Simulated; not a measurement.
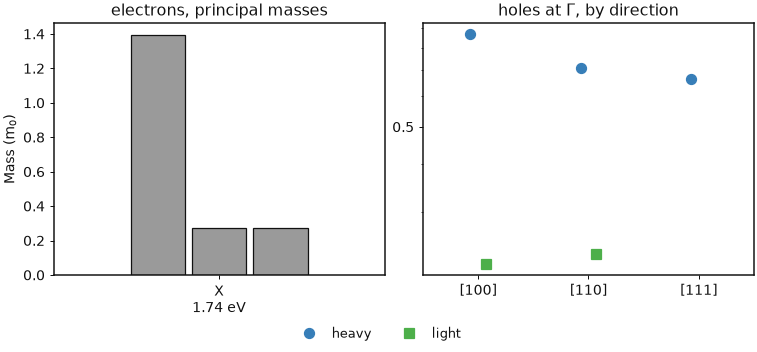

Effective masses at the band extrema of rocksalt CaSe, space group Fm-3m, 2 atoms in the primitive cell, in a cell relaxed beforehand (cubic a = 5.869 Å), in units of the free-electron mass, from finite differences of the levels. Left, the three principal masses of each conduction valley, with its energy above the valence top; right, the masses of the bands that meet at the valence top. The light hole along [111] is left out. Each mass comes from the mean inverse mass of a pair of spin states, which spin-orbit coupling splits away from the extremum where the crystal has no centre of inversion.

Level of theory: PBEsol, all-electron LAPW, spin-orbit coupling, no magnetisation, 8×8×8 k mesh, fixed occupations.

Hole masses: heavy 0.867 and light 0.221 along [100], heavy 0.663 along [111].

Estimate the light-hole mass along [111] from the Luttinger form.

Answer. Along [100] the inverse masses are γ1 ∓ 2γ2, so γ1 = 2.84 and γ2 = 0.84. Along [111] they are γ1 ∓ 2γ3 and add up to 2γ1, which gives a light mass of 0.24. The run gives 0.24, and γ3 = 0.66.

What are the masses of the lowest valley?

Answer. It lies at X, 1.74 eV above the valence top, with one mass of 1.39 and two of 0.27. Its 3 equivalent valleys give a density-of-states mass N^(2/3) (m1 m2 m3)^(1/3) = 0.971, and averaged over them a conductivity mass 3/(1/m1 + 1/m2 + 1/m3) = 0.37.

Not shown: a further valence band at Γ, 0.419 eV under the top.

LDA, GGA and most meta-GGA functionals understate gaps. An understated gap makes light masses too light.

Timing: the run behind this (2 atoms in its input) needed 25 s of wall time on one thread of Intel Xeon Platinum 8488C (Sapphire Rapids), with a peak memory of 0.4 GiB. Command: `dft run input.yaml --threads 1 --pin off --max-ram 3072MiB --backend cpu --events-out ev --progress --plain --runs-dir out`. The host was shared, so the time is rough. The program was a development build.
